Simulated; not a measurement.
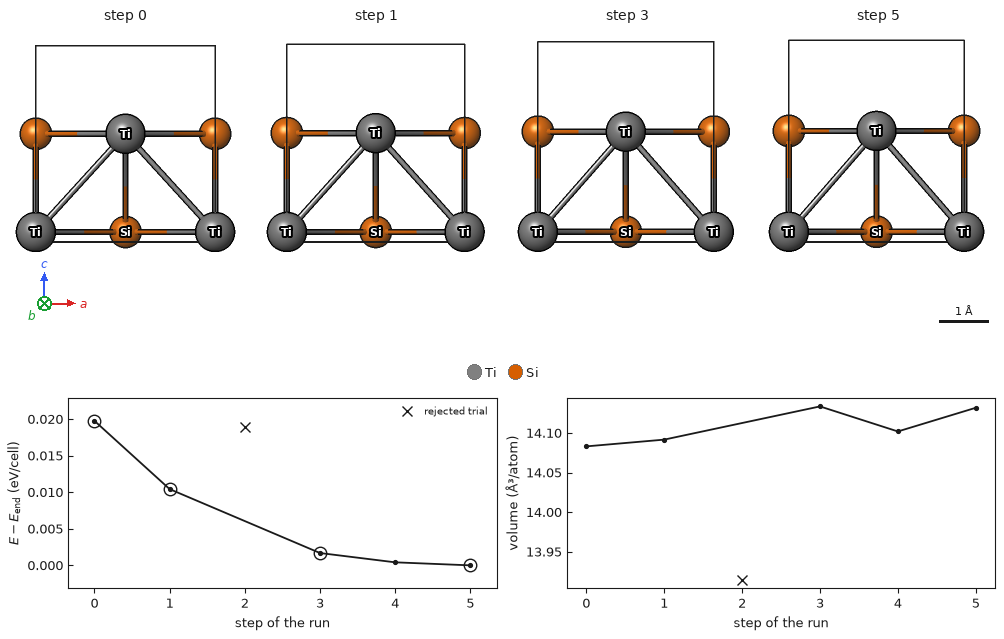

Frames of a relaxation of crystalline TiSi (set up in Cmmm), marked on the history of the run. Style: ball-and-stick. Shown: the cell of the calculation, along the b axis.

All numbers below come from DFT PBEsol, scalar-relativistic, plane waves, PAW. Set-up: plane-wave cutoff 420 eV; k-point mesh 10 × 6 × 10; occupations gaussian; smearing width 0.1 eV; no spin polarisation; cell and atoms relaxed; force threshold 0.005 eV/Å; at most 80 steps.

> Describe the path.

No atom moves by more than 0.005 Å relative to the cell. Cell: a 3.683 → 3.601 Å (−2.2 %), b unchanged at 7.579 Å, c 4.036 → 4.143 Å (+2.6 %). Volume +0.3 %. Some distances before and after: Si–Ti 2.768 → 2.807 Å, Si–Ti 2.642 → 2.614 Å, Ti–Ti 2.732 → 2.745 Å. The space group stays Cmmm (No. 65). After 4 accepted moves (5 points after the start) the energy has fallen by 19.8 meV per cell of the calculation. Largest force component: 0.0022 eV/Å at the start, 0.00051 eV/Å at the end. Pressure: −0.04 GPa at the start and 0.00 GPa at the end. The line search rejected the trial step at point 2 of the run, counted from 0. Energy changes below include the shifts from bases selected anew. From step 0 to 1: energy −9.3 meV per cell of the calculation. From step 1 to 3: volume +0.3 %, energy −8.7 meV per cell of the calculation. From step 3 to 5: energy −1.7 meV per cell of the calculation.

| step | E − E(0), meV/atom | largest force component, eV/Å | pressure, GPa | volume, Å³/atom | note |
| --- | --- | --- | --- | --- | --- |
| 0 | 0.00 | 0.0022 | -0.04 | 14.083 |  |
| 1 | -1.17 | 0.0007 | -0.08 | 14.092 |  |
| 2 | -0.10 | 0.0064 | 2.61 | 13.915 | rejected |
| 3 | -2.26 | 0.0018 | -0.25 | 14.134 |  |
| 4 | -2.42 | 0.0043 | 0.37 | 14.102 |  |
| 5 | -2.47 | 0.0005 | 0.00 | 14.132 |  |
